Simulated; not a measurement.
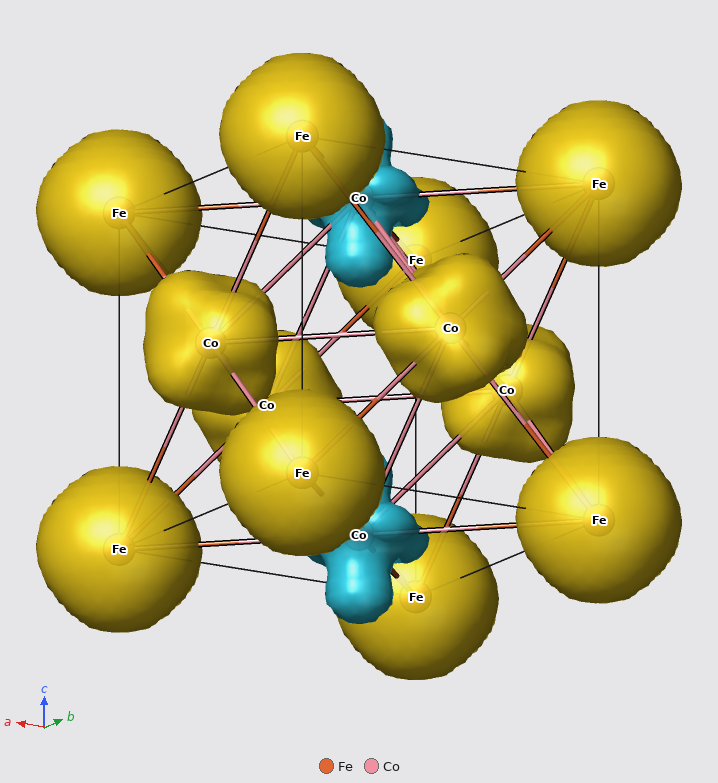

The picture shows: FeCo3. Isosurfaces of the magnetisation density (up minus down) at +0.2 (yellow) and −0.2 e/Å³ (cyan), seen at an oblique angle. Sticks mark near contacts.

Space group Pm-3m (the run itself found P4/mmm); a cell that goes back to a database of computed crystals (as listed there, or changed since), not necessarily the ambient phase; spin-polarised.

Theory: DFT r2SCAN, scalar-relativistic, plane waves, PAW.

In a PAW calculation such maps are meaningful between the atoms, not at the nuclei.

```
Fe Co
1.0
     0.00000    3.53570    0.00000
     0.00000    0.00000    3.53570
     3.53570    0.00000    0.00000
Fe Co
1 3
Direct
  0.00000 0.00000 0.00000
  0.50000 0.00000 0.50000
  0.00000 0.50000 0.50000
  0.50000 0.50000 0.00000
```

Q: Which atoms carry the moments, and with what signs?

A: The largest spin moments sit on Fe: +2.9 μB; Co: +1.7 μB (×2) and −0.8 μB in one cell of 4 atoms: ferrimagnetic (opposed moments on unlike sites) in this solution. The cell of the calculation (4 atoms) carries 5.2 μB of net spin moment.

Cost: a run of the r2SCAN single point behind this (4 atoms in its input) took 4.1 min of wall time on one thread of virtual AMD Turin (Zen 5), with a peak memory of 1 GiB. The host was shared, so the time is rough. The program was a development build.
